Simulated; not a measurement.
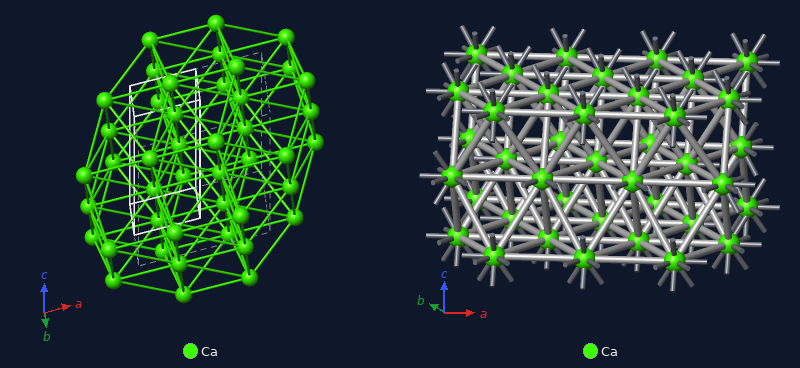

Left: the structure. Right: its underlying net. Nodes are coloured by element. Short stubs are edges that leave the cut-out.

Ca (space group P6_3/mmc, No. 194): a calculation's input that goes back to an entry of the Crystallography Open Database (an earlier step may have relaxed or displaced it).

Bonds are taken as Ca–Ca below 4.5 Å. The graph is simplified in the usual way: terminal and isolated atoms are pruned, two-connected atoms become edges.

The result is a uninodal 12-connected, three-periodic net: Ca is a 12-connected node. It is the hcp net, known from hexagonal close packing. It is a single net, without interpenetration.

```
node  links   point symbol         coordination sequence
  Ca     12  3^24.4^33.5^9  12 44 96 170 264 380 516 674
```

Run time: a run of the PBEsol single point behind this (2 atoms in its input) needed 6.1 s of wall time on one thread of Arm Neoverse V1, with a peak memory of 0.37 GiB. The host was shared, so the time is rough. The program was a development build.
